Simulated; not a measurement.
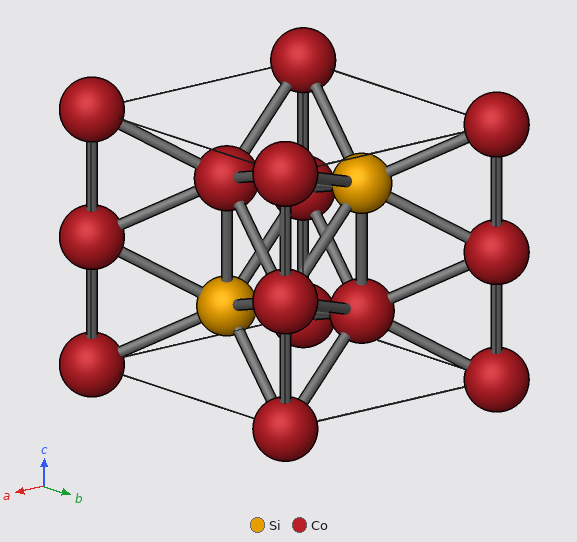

Ball-and-stick model, viewed from a general direction. The parallelepiped is the conventional unit cell.

Formula: Co₂Si. Space group P6_3/mmc (No. 194), lattice primitive hexagonal. This arrangement goes by the name Ni₂In type. In the cell are 4 Co, 2 Si, which makes 2 formula units. The coordination shell of Si holds eleven Co. Co takes two kinds of site: 2a with eight Co and six Si; 2c with six Co and five Si. The bonds build a three-dimensional framework.

The starting point was a structure as deposited in the Crystallography Open Database, with elements exchanged, so it need not be a known form of the compound. The structure drawn was relaxed with the program, DFT r2SCAN, scalar-relativistic, plane waves, PAW.

A run of the r2SCAN cell relaxation behind this (6 atoms in its input) took 6.8 min on one thread of virtual AMD Turin (Zen 5), with a peak memory of 1 GiB. The host was shared, so the time is rough. The program was a development build.
